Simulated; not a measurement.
System: BN.

Space group F-43m. The cell comes from a database of computed structures, not from a measurement.

```
B N
1.0
     3.62600    0.00000    0.00000
     0.00000    0.00000   -3.62600
     0.00000    3.62600    0.00000
B N
4 4
Direct
  0.50000 0.50000 0.00000
  0.00000 0.50000 0.50000
  0.00000 0.00000 0.00000
  0.50000 0.00000 0.50000
  0.75000 0.75000 0.25000
  0.25000 0.75000 0.75000
  0.25000 0.25000 0.25000
  0.75000 0.25000 0.75000
```

Method: DFT PBE, scalar-relativistic, plane waves, PAW.

**Which states lie at the band edges, or at the Fermi level if it is a metal?**

It is gapped, with a Kohn–Sham gap of 4.5 eV on the k-point mesh.
- The top of the valence band: N 2p (85 %) and B 2p (15 %) by Löwdin projection on a minimal orbital set; in space N about 95 % and B little.
- The bottom of the conduction band: B 2p (60 %) and N 2s (35 %) by Löwdin projection on a minimal orbital set; in space N about 90 % and B about 10 %. The two measures disagree here: the projection uses a minimal set of atomic orbitals, while the spatial cells share out diffuse density by volume.

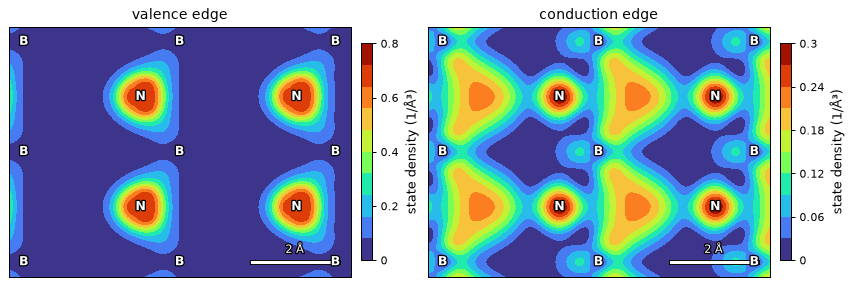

Computed densities of these states (windows −0.6 to 0.0 eV and +4.5 to +5.1 eV about the valence-band maximum) on the (101) plane of the conventional cell.

In a PAW calculation such maps are meaningful between the atoms, not at the nuclei.

The run took 0.53 s on 2 threads of Intel(R) Xeon(R) 6975P-C (Granite Rapids) (shared host), peak memory 0.31 GiB.
